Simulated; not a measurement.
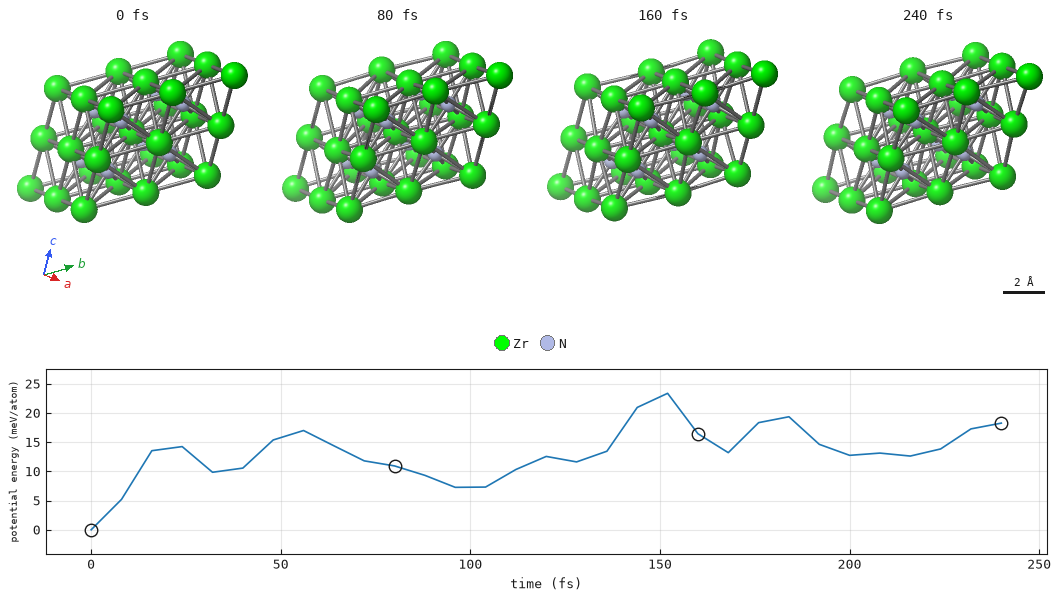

Molecular dynamics of a 16-atom cell of ZrN (set up in Fm-3m), 240 fs long. Frames and the history of the run. Style: ball-and-stick. Shown: the reduced simulation cell, from a free direction. Bonds to atoms that aren't drawn are left out. Lengths and directions refer to the drawn axes.

These are results of DFT PBEsol, scalar-relativistic, plane waves, PAW, not measurements. Settings: plane-wave cutoff 420 eV; k-point mesh 2 × 2 × 2; Fermi-Dirac smearing 0.05 eV; Nosé-Hoover thermostat (NVT); set temperature 200 K; time step 8 fs.

Input
```yaml
crystal:
  lattice:
    - [-4.56846, 4.56846, 0.0]
    - [-4.56846, 0.0, 4.56846]
    - [0.0, 4.56846, 4.56846]
  atoms:
    - { symbol: Zr, position: [0.0, 0.0, 0.0] }
    - { symbol: Zr, position: [0.5, 0.0, 0.0] }
    - { symbol: Zr, position: [0.0, 0.5, 0.0] }
    - { symbol: Zr, position: [0.0, 0.0, 0.5] }
    - { symbol: Zr, position: [0.5, 0.5, 0.0] }
    - { symbol: Zr, position: [0.5, 0.0, 0.5] }
    - { symbol: Zr, position: [0.0, 0.5, 0.5] }
    - { symbol: Zr, position: [0.5, 0.5, 0.5] }
    - { symbol: "N", position: [0.75, 0.75, 0.75] }
    - { symbol: "N", position: [0.25, 0.75, 0.75] }
    - { symbol: "N", position: [0.75, 0.25, 0.75] }
    - { symbol: "N", position: [0.75, 0.75, 0.25] }
    - { symbol: "N", position: [0.25, 0.25, 0.75] }
    - { symbol: "N", position: [0.25, 0.75, 0.25] }
    - { symbol: "N", position: [0.75, 0.25, 0.25] }
    - { symbol: "N", position: [0.25, 0.25, 0.25] }
basis:
  ecutwfc: 420
kpoints:
  mp_grid: { grid: [2, 2, 2], shift: [0.5, 0.5, 0.5] }
hamiltonian:
  xc: pbesol
scf:
  occupations: { method: fermi_dirac, width: 0.05 }
  lower_state_search: "off"
  convergence: { dr2_threshold: 1.0e-07 }
output:
  forces: true
  stress: true
md:
  timestep: 8.0
  n_steps: 30
  ensemble: nvt_nose_hoover
  temperature: 200.0
  initial_velocities: maxwell_boltzmann
  seed: 45882
```

Run as
```bash
dft run input.yaml --threads 4 --pin off --max-ram 5120MiB --backend cpu --events-out ev --progress --plain --runs-dir out
```

### What happens in this trajectory?

The mean temperature in the second half is 180 K (standard deviation 32 K). The potential energy in the second half lies on average 15.7 meV per atom above the first frame. The mean pressure there is −0.7 GPa. In the second half of the run the atoms are, in the root-mean-square, this far from where they began (common drift taken out): Zr 0.09 Å, N 0.06 Å. That is small against the typical shortest distance between atoms in the first frame, about 2.3 Å: the atoms vibrate about their sites and the arrangement holds. The conserved quantity stays between 0 and 1.7 meV per atom of its start. A straight-line fit has a slope that amounts to +0.65 meV per atom over 240 fs (3.3 % of the mean kinetic energy), and the ripple about it is 6.2 % of the kinetic energy's fluctuation. That is tolerable for a short run, though not tight (an offset or drift over 2 % of the kinetic energy, or a ripple over 7 %). The time step of 8 fs is long for the fastest vibrations here (lightest element nitrogen).

The run took about 4 core-minutes on a shared host.
